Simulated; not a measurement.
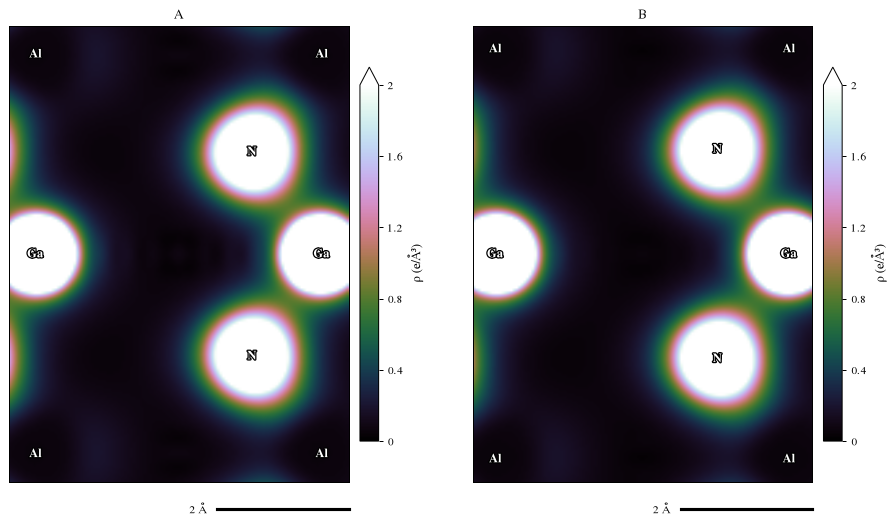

AlGa3N4. The valence electron density of two cells that differ in size, on the (101) plane of each (indices in the axes of the calculation cell), at one length scale and on one colour scale; one has 10.1 and the other 10.9 Å³ an atom.

Space group P-42m; a cell that goes back to a database of computed crystals (as listed there, or changed since), not necessarily the ambient phase.

The calculation used an electronic-structure code, DFT r2SCAN, scalar-relativistic, plane waves, PAW.

The larger cell:

```yaml
crystal:
  lattice:
    - [4.46534, 0.00000, 0.00000]
    - [0.00000, 4.46534, 0.00000]
    - [0.00000, 0.00000, 4.35371]
  atoms:
    - { symbol: Al, position: [0.00000, 0.00000, 0.00000] }
    - { symbol: Ga, position: [0.50000, 0.50000, 0.00000] }
    - { symbol: Ga, position: [0.50000, 0.00000, 0.50000] }
    - { symbol: Ga, position: [0.00000, 0.50000, 0.50000] }
    - { symbol: N, position: [0.75535, 0.75535, 0.24465] }
    - { symbol: N, position: [0.75535, 0.24465, 0.75535] }
    - { symbol: N, position: [0.24465, 0.75535, 0.75535] }
    - { symbol: N, position: [0.24465, 0.24465, 0.24465] }
```

The smaller cell: a = 4.354 Å, b = 4.354 Å, c = 4.242 Å, α = 90.00°, β = 90.00°, γ = 90.00°.

**Which panel shows the smaller cell, and what does the compression change?**

Panel A is the smaller cell, by 7 % in volume. From the larger cell to the smaller, the shortest Ga–N contact goes from 1.93 to 1.88 Å, and the density at its midpoint from 0.77 to 0.84 e/Å³; Al–N goes from 1.88 to 1.83 Å, and the density at its midpoint from 0.72 to 0.78 e/Å³; the pressure goes from 5 to 25 GPa; the Kohn–Sham gap goes from 2.9 eV to 3.5 eV.

Time and hardware: of two timed runs behind this (r2SCAN single point; inputs of 8 atoms), the shorter took 14 s of wall time and the longer 16 s, on 2 threads of Arm Neoverse V2. Launch command: `dft run input.yaml --threads 2 --pin off --max-ram 5120MiB --backend cpu --events-out ev --progress --plain --runs-dir out`. The hosts were shared, and the program was a development build.
